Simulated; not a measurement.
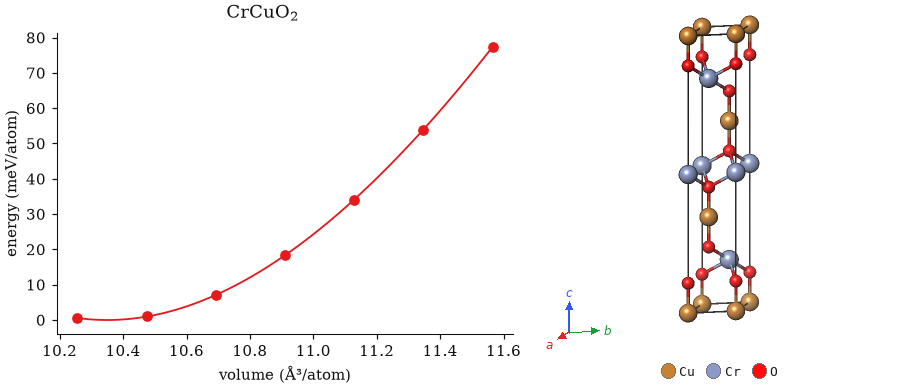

The picture above shows the energy against volume for CrCuO₂, space group R-3m (No. 166). The conventional cell is drawn beside the plot.

Structure:
```cif
data_structure
_symmetry_space_group_name_H-M 'P 1'
_symmetry_Int_Tables_number 1
_cell_length_a 5.9529
_cell_length_b 5.9529
_cell_length_c 5.9529
_cell_angle_alpha 28.925
_cell_angle_beta 28.925
_cell_angle_gamma 28.925
_cell_volume 43.64
loop_
_atom_site_label
_atom_site_type_symbol
_atom_site_fract_x
_atom_site_fract_y
_atom_site_fract_z
_atom_site_occupancy
Cu1 Cu 0.00000 0.00000 0.00000 1
Cr1 Cr 0.50000 0.50000 0.50000 1
O1 O 0.89208 0.89208 0.89208 1
O2 O 0.10792 0.10792 0.10792 1
```

Computed with an electronic-structure code: all-electron LAPW DFT, collinear spins; energies at scaled volumes of the given cell, shape and fractions fixed, counted from the fit's minimum, third-order Birch-Murnaghan fit. Level: LDA, collinear spin.

```json
{"setting": "k mesh", "value": "10×10×10"}
{"setting": "occupations", "value": "Fermi–Dirac"}
{"setting": "smearing width", "value": "0.05 eV"}
{"setting": "potentials", "value": "all electron LAPW, scalar relativistic"}
{"setting": "program settings", "value": "basis error eV/atom 0.002"}
```

From this curve and the settings, what does the calculation give for the pressure at the same points?

The pressure falls from 1.99 GPa at volume 10.26 Å³/atom to −18.40 GPa at 11.57 Å³/atom, and changes sign near 10.35 Å³/atom.

```csv
volume (Å³/atom),pressure (GPa)
10.26,1.99
10.47,-2.47
10.69,-6.44
10.91,-9.98
11.13,-13.12
11.35,-15.92
11.57,-18.40
```

Note: shape and atomic fractions are frozen while scaling, which makes layered, chain and framework solids too stiff.

Time and hardware: a run of the LDA equation of state behind this (4 atoms in its input) took 10 min on 4 threads of Intel Xeon at 2.5 GHz (Skylake/Cascade Lake). The host was shared, and the program was a development build.
